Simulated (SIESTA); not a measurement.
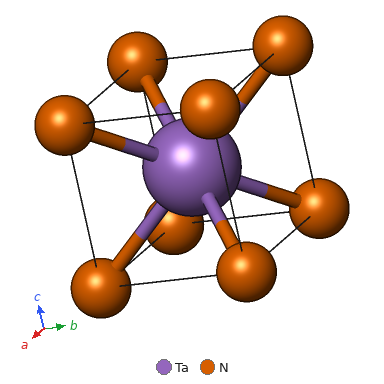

System: TaN, space group Fm-3m (No. 225). The picture shows the cell.

Structure:
```
CELL_PARAMETERS angstrom
0.00000 2.20210 2.20210
2.20210 0.00000 2.20210
2.20210 2.20210 0.00000
ATOMIC_POSITIONS crystal
Ta 0.50000 0.50000 0.50000
N 0.00000 0.00000 0.00000
```

Method: DFT in numerical atomic orbitals with pseudopotentials, no spin polarisation; elastic constants in Voigt order on the axes of the given cell (SIESTA 5.4.2). Level: PBEsol.

- k mesh: 8×8×8
- occupations: Fermi–Dirac
- smearing width: 0.05 eV
- potentials: PseudoDojo 0.4 standard, converted to PSML, two zetas on semicore shells
- program settings: basis DZP, mesh cutoff 800 Ry

Describe the result: the Young's modulus as a surface whose radius and colour give its value in each direction.

Over all directions E runs from 161 to 638 GPa, a ratio of 4.0, a strong anisotropy. E is 638 GPa along x, y and z alike, and 161 GPa along the body diagonal x + y + z. The Hill averages are K = 355 GPa and G = 111 GPa; K/G = 3.20.

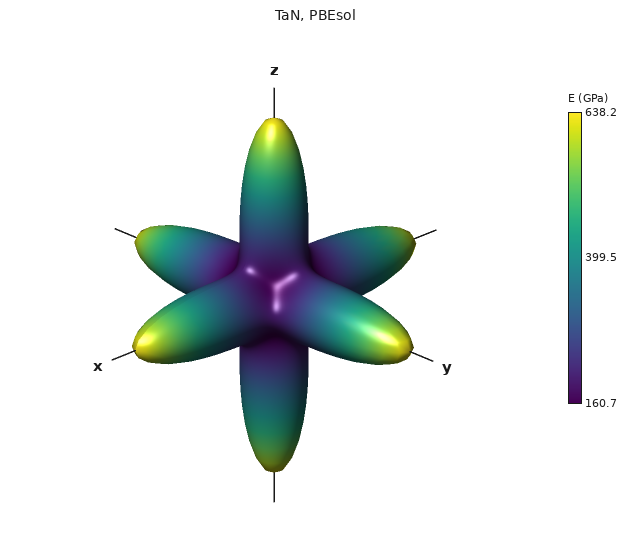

Limits of the calculation: mulliken charges of long orbitals; short basis over semicore shells.

Timing: the PBEsol elastic-constant run behind this (2 atoms in its input) needed 8.2 min (wall time) on one thread of AMD EPYC 9R45 (Zen 5). The host was shared with other jobs, which can slow a run.
